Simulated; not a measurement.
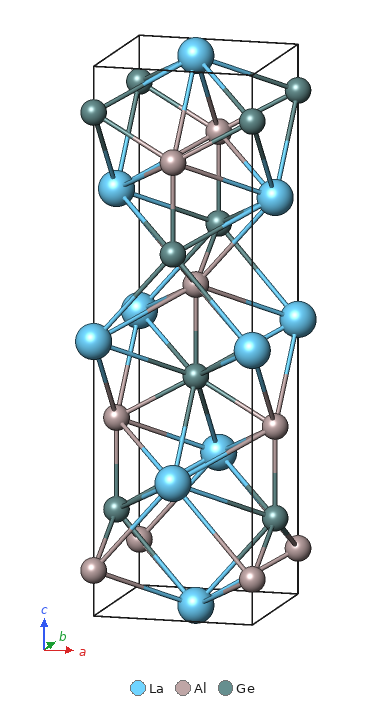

Drawn in the ball-and-stick manner and seen slightly off an axis. The wireframe shows the conventional unit cell.

LaAlGe, space group I4_1md (No. 109), a = 4.374 Å, b = 4.374 Å, c = 14.852 Å, α = 90.00°, β = 90.00°, γ = 90.00°. The structure comes from a structure as deposited in the Crystallography Open Database. Earlier steps of the study, as a rule a relaxation of our own, may have changed the cell and positions, so they can lie some per cent off the listed ones. It was run through an electronic-structure code as a DFT input.

This one geometry was computed with an electronic-structure code (DFT, plane waves, PAW) at four levels of theory: LDA, r2SCAN, PBEsol and PBE with spin-orbit coupling.

**Which level gives the highest pressure at this volume, and what does that say about its equilibrium volume?**

Highest: r2SCAN (-0.5 GPa) and PBE with spin-orbit coupling (0.0 GPa), which points to the largest equilibrium volume. Lowest, with the smallest volume: LDA (-4.5 GPa). Levels within 0.5 GPa of each other can't be told apart.

**How does the band gap change with the level of theory?**

All levels give a metal.

**Collect the results in a table.**

| level | cutoff (eV) | k-mesh of the run's cell | gap (eV) | pressure (GPa) |
| --- | --- | --- | --- | --- |
| LDA | 420 | 10×10×10 | metal | -4.5 |
| r2SCAN | 500 | 10×10×10 | metal | -0.5 |
| PBEsol | 420 | 10×10×10 | metal | -2.6 |
| PBE with spin-orbit coupling | 420 | 10×10×10 | metal | 0.0 |

Gaps are taken on the k-mesh, the band path or extra points of each run.

Wall-clock times with 6 atoms in the input: PBEsol single point, 14 s; LDA single point, 14 s; r2SCAN single point, 30 s; PBE single point with spin-orbit coupling, 1.8 min. They ran on 4 threads of AMD EPYC 7R43 (Zen 3). Launch command: `dft run input.yaml --threads 4 --pin off --max-ram 8192MiB --backend cpu --events-out ev --progress --plain --runs-dir out`. The times give a sense of scale, and aren't a controlled comparison. The hosts were shared, so the times are rough. The program was a development build.
